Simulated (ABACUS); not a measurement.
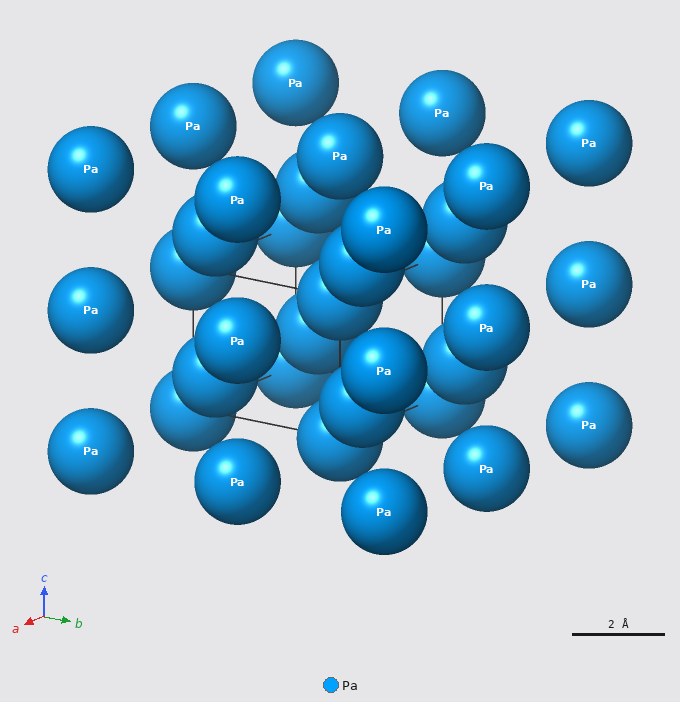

**Figure 1.** The input geometry (spheres-only view of the cell 2 times as large as that of the calculation, set on its symmetry axes, repeated 2 × 2 × 2, seen at an oblique angle).

Pa: band-structure run (part 1 of 2)

System: Pa (I4/mmm, 1 atom in the cell).
Method: Kohn-Sham DFT of a periodic cell, PBEsol, unnamed-code NC PBE, unnamed-code NC actinides, no spin polarisation (ABACUS 3.10.1).

The structure derives from an entry of the Crystallography Open Database.

Log:
```
ABACUS v3.10.1

               Atomic-orbital Based Ab-initio Computation at UStc

 ------------------------------------------------------------------------------------

 READING GENERAL INFORMATION
                           global_out_dir = OUT.Pa/
                           global_in_card = INPUT
                               pseudo_dir = ./
                              orbital_dir =
                                    DSIZE = 4
                                    GSIZE = 1

 READING UNITCELL INFORMATION
                                    ntype = 1
                  lattice constant (Bohr) = 1.88973
              lattice constant (Angstrom) = 1

 READING ATOM TYPE 1
                               atom label = Pa
                      L=0, number of zeta = 1
                      L=1, number of zeta = 1
                      L=2, number of zeta = 1
             number of atom for this type = 1

                        TOTAL ATOM NUMBER = 1
DIRECT COORDINATES
    atom                   x                   y                   z     mag                  vx                  vy                  vz
taud_Pa1            0.0000000000        0.0000000000        0.0000000000  0.0000        0.0000000000        0.0000000000        0.0000000000

                          Volume (Bohr^3) = 168.315
                             Volume (A^3) = 24.9417

 Lattice vectors: (Cartesian coordinate: in unit of a_0)
              -1.9625             +1.9625              +1.619
              +1.9625             -1.9625              +1.619
              +1.9625             +1.9625              -1.619
 Reciprocal vectors: (Cartesian coordinate: in unit of 2 pi/a_0)
                   +0           +0.254777           +0.308833
            +0.254777                  +0           +0.308833
            +0.254777           +0.254777                  +0
 The esolver type has been set to : ksdft_pw

                PAO radial cut off (Bohr) = 7

 Read in pseudopotential file is Pa.upf
                     pseudopotential type = NC
          exchange-correlation functional = PBE
                 nonlocal core correction = 1
                        valence electrons = 23
                                     lmax = 3
                           number of zeta = 6
                     number of projectors = 8
                           L of projector = 0
                           L of projector = 0
                           L of projector = 1
                           L of projector = 1
                           L of projector = 2
                           L of projector = 2
                           L of projector = 3
                           L of projector = 3
 XC functional updated to : pbesol
          exchange-correlation functional = PBESOL
     initial pseudo atomic orbital number = 22

 SETUP THE ELECTRONS NUMBER
            electron number of element Pa = 23
      total electron number of element Pa = 23
            AUTOSET number of electrons:  = 23
                           occupied bands = 12
                                   NBANDS = 22
                                   NLOCAL = 9

%%%%%%%%%%%%%%%%%%%%%%%%%%%%%%%%%%%%%%%%%%%%%%%%%%%%%%%%%%%%%%%%%%%%%%%%%%%%%%%%%%%%%%%%%%%%%%%%%%%%%%%%%%
 Warning: the number of valence electrons in pseudopotential > 5 for Pa: [Rn] 5f2 6d1 7s2
 Pseudopotentials with additional electrons can yield (more) accurate outcomes, but may be less efficient.
 If you're confident that your chosen pseudopotential is appropriate, you can safely ignore this warning.
%%%%%%%%%%%%%%%%%%%%%%%%%%%%%%%%%%%%%%%%%%%%%%%%%%%%%%%%%%%%%%%%%%%%%%%%%%%%%%%%%%%%%%%%%%%%%%%%%%%%%%%%%%

 SETUP THE PLANE WAVE BASIS
 energy cutoff for charge/potential (unit:Ry) = 332
            fft grid for charge/potential = [ 36, 36, 36 ]
                        fft grid division = [ 1, 1, 1 ]
        big fft grid for charge/potential = [ 36, 36, 36 ]
                                     nbxx = 46656
                                     nrxx = 46656

 SETUP PLANE WAVES FOR CHARGE/POTENTIAL
                    number of plane waves = 17245
                         number of sticks = 847

 PARALLEL PW FOR CHARGE/POTENTIAL
     PROC   COLUMNS(POT)             PW
        1            847          17245
 --------------- sum -------------------
        1            847          17245
                            number of |g| = 1061
                                  max |g| = 30.0195
                                  min |g| = 0

----------- Double Check Mixing Parameters Begin ------------
mixing_type: broyden
mixing_beta: 0.7
mixing_gg0: 1
mixing_gg0_min: 0.1
mixing_ndim: 8
----------- Double Check Mixing Parameters End ------------

 LATTICE VECTORS: (CARTESIAN COORDINATE: IN UNIT OF A0)
              -1.9625             +1.9625              +1.619
              +1.9625             -1.9625              +1.619
              +1.9625             +1.9625              -1.619
                       right hand lattice = 1
                                   NORM_A = 3.21309
                                   NORM_B = 3.21309
                                   NORM_C = 3.21309
                           ALPHA (DEGREE) = 104.708
                           BETA  (DEGREE) = 104.708
                           GAMMA (DEGREE) = 119.487

 The lattice vectors have been changed (STRU_SIMPLE.cif)

(for optimal symmetric configuration:)
                             BRAVAIS TYPE = 6
                     BRAVAIS LATTICE NAME = 06. Tetrogonal I (body-centered)
                                    ibrav = 6
                                    IBRAV = 6
                                  BRAVAIS = BODY CENTERED TETROGONAL CELL
                       LATTICE CONSTANT A = 3.925
                                C/A RATIO = 0.824968
Original cell was already a primitive cell.
                        ROTATION MATRICES = 16
              PURE POINT GROUP OPERATIONS = 16
                   SPACE GROUP OPERATIONS = 16
                              POINT GROUP = D_4h
               POINT GROUP IN SPACE GROUP = D_4h

 SETUP K-POINTS
                                    nspin = 1
                   Input type of k points = Monkhorst-Pack(Gamma)
                                   nkstot = 729
                       right hand lattice = 1
(for reciprocal lattice: )
                             BRAVAIS TYPE = 6
                     BRAVAIS LATTICE NAME = 06. Tetrogonal I (body-centered)
                                    ibrav = 6
                       right hand lattice = 1
(for k-lattice: )
                             BRAVAIS TYPE = 6
                     BRAVAIS LATTICE NAME = 06. Tetrogonal I (body-centered)
                                    ibrav = 6
                       right hand lattice = 1
                        ROTATION MATRICES = 16
                               nkstot_ibz = 75
K-POINTS REDUCTION ACCORDING TO SYMMETRY
     IBZ    DIRECT_X    DIRECT_Y    DIRECT_Z  WEIGHT  ibz2bz
       1  0.00000000  0.00000000  0.00000000  0.0014       0
       2 -0.11111111  0.00000000  0.11111111  0.0110       1
       3 -0.22222222  0.00000000  0.22222222  0.0110       2
       4 -0.33333333  0.00000000  0.33333333  0.0110       3
       5 -0.44444444  0.00000000  0.44444444  0.0110       4
       6  0.11111111  0.11111111 -0.22222222  0.0110      10
       7 -0.11111111 -0.22222222  0.33333333  0.0219      11
       8 -0.11111111 -0.33333333  0.44444444  0.0219      12
       9  0.44444444  0.11111111  0.44444444  0.0219      13
      10 -0.11111111  0.44444444 -0.33333333  0.0219      14
      11 -0.33333333  0.11111111  0.22222222  0.0219      15
      12 -0.22222222  0.11111111  0.11111111  0.0219      16
      13 -0.11111111  0.11111111  0.00000000  0.0055      17
      14 -0.22222222 -0.22222222  0.44444444  0.0110      20
      15  0.33333333  0.22222222  0.44444444  0.0219      21
      16  0.44444444  0.22222222  0.33333333  0.0219      22
      17 -0.22222222  0.44444444 -0.22222222  0.0219      23
      18 -0.22222222  0.33333333 -0.11111111  0.0219      24
      19 -0.22222222  0.22222222  0.00000000  0.0055      25
      20  0.33333333  0.33333333  0.33333333  0.0110      30
      21  0.44444444  0.33333333  0.22222222  0.0219      31
      22 -0.44444444  0.33333333  0.11111111  0.0219      32
      23 -0.33333333  0.33333333  0.00000000  0.0055      33
      24  0.44444444  0.44444444  0.11111111  0.0110      40
      25 -0.44444444  0.44444444  0.00000000  0.0055      41
      26 -0.11111111 -0.11111111  0.33333333  0.0110      91
      27 -0.11111111 -0.22222222  0.44444444  0.0219      92
      28  0.44444444  0.11111111  0.33333333  0.0219      93
      29 -0.11111111  0.11111111  0.11111111  0.0055      98
      30  0.22222222  0.22222222  0.44444444  0.0110     101
[... 45 further k points ...]

                               nkstot now = 75
[... K-POINTS DIRECT COORDINATES: 75 rows ...]

           k-point number in this process = 19
       minimum distributed K point number = 18
[... stars of the k points ...]

[... K-POINTS CARTESIAN COORDINATES: 19 rows ...]

[... K-POINTS DIRECT COORDINATES: 19 rows ...]

 SETUP PLANE WAVES FOR WAVE FUNCTIONS
     energy cutoff for wavefunc (unit:Ry) = 83
              fft grid for wave functions = [ 36, 36, 36 ]
                    number of plane waves = 2977
                         number of sticks = 261

 PARALLEL PW FOR WAVE FUNCTIONS
     PROC   COLUMNS(POT)             PW
        1            261           2977
 --------------- sum -------------------
        1            261           2977

 SETUP NONLOCAL PSEUDOPOTENTIALS IN PLANE WAVE BASIS
 Pa non-local projectors:
 projector 1 L=0
 projector 2 L=0
 projector 3 L=1
 projector 4 L=1
 projector 5 L=2
 projector 6 L=2
 projector 7 L=3
 projector 8 L=3
      TOTAL NUMBER OF NONLOCAL PROJECTORS = 32

 Init Non-Local PseudoPotential table :
 Init Non-Local-Pseudopotential done.

                                     npwx = 2161

 Make real space PAO into reciprocal space.
       max mesh points in Pseudopotential = 701
     dq(describe PAO in reciprocal space) = 0.01
                                    max q = 1098

 number of pseudo atomic orbitals for Pa is 6
WARNING: norm of atomic wavefunction # 3 of atomic type Pa is 0.999998, renormalized
WARNING: norm of atomic wavefunction # 4 of atomic type Pa is 0.999543, renormalized
WARNING: norm of atomic wavefunction # 5 of atomic type Pa is 0.987289, renormalized
WARNING: norm of atomic wavefunction # 6 of atomic type Pa is 0.978642, renormalized

 -------------------------------------------
 SELF-CONSISTENT
 -------------------------------------------
                                 init_chg = atomic

 PW ALGORITHM --------------- ION=   1  ELEC=   1--------------------------------

 Density error is 0.583565263715
                          Error Threshold = 0.01
----------------------------------------------------------
     Energy           Rydberg                 eV
----------------------------------------------------------
 E_KohnSham     -386.1339890939      -5253.6224431465
 E_Harris       -397.5372838571      -5408.7722278994
 E_Fermi        1.8760219294         25.5245878129
----------------------------------------------------------

 PW ALGORITHM --------------- ION=   1  ELEC=   2--------------------------------

 Density error is 0.219754813301
                          Error Threshold = 0.00253724027702
----------------------------------------------------------
     Energy           Rydberg                 eV
----------------------------------------------------------
 E_KohnSham     -386.2664649725      -5255.4248699432
 E_Harris       -379.5978601833      -5164.6938470999
 E_Fermi        1.7149770074         23.3334592402
----------------------------------------------------------

 PW ALGORITHM --------------- ION=   1  ELEC=   3--------------------------------

 Density error is 0.0135731109099
                          Error Threshold = 0.000955455710006
----------------------------------------------------------
     Energy           Rydberg                 eV
----------------------------------------------------------
 E_KohnSham     -386.3276494583      -5256.2573275790
 E_Harris       -387.9977687310      -5278.9804660278
 E_Fermi        1.7924467210         24.3874887673
----------------------------------------------------------

 PW ALGORITHM --------------- ION=   1  ELEC=   4--------------------------------

 Density error is 0.00135937320243
                          Error Threshold = 5.90135256951e-05
----------------------------------------------------------
     Energy           Rydberg                 eV
----------------------------------------------------------
 E_KohnSham     -386.3315134235      -5256.3098995231
 E_Harris       -385.8025424805      -5249.1128806222
 E_Fermi        1.7720476401         24.1099450327
```

The command was `OMP_NUM_THREADS=1 mpirun -np 4 abacus > log`.
